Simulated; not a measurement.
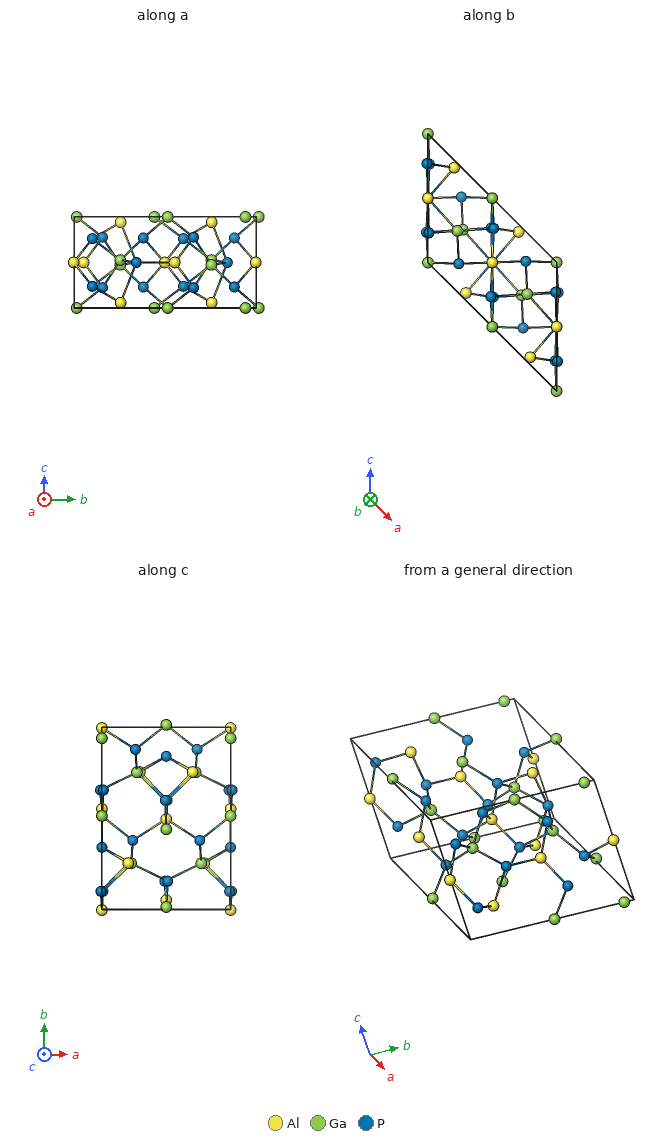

A ball-and-stick rendering, viewed along the a axis, along the b axis, along the c axis and from a general direction. The outline marks the conventional unit cell.

Unit-cell dimensions: a = 11.00 Å, b = 11.02 Å, c = 7.79 Å, α = 90.00°, β = 134.96°, γ = 90.00°.

The composition is Al₄Ga₄P₇.

Which of the Bravais lattices applies?

Base-centred monoclinic.

Describe the connectivity.

The bonds build a three-dimensional framework.

Starting structure: a structure listed in the Materials Project. Later steps of the study changed the cell or its atoms. The atoms were relaxed in a fixed cell with DFT PBE, scalar-relativistic, plane waves, PAW.

Run time: the PBE relaxation behind this (15 atoms in its input) needed 3.2 min of wall time on 4 threads of Arm Neoverse V1, with a peak memory of 1.1 GiB. The host was shared, and the program was a development build.
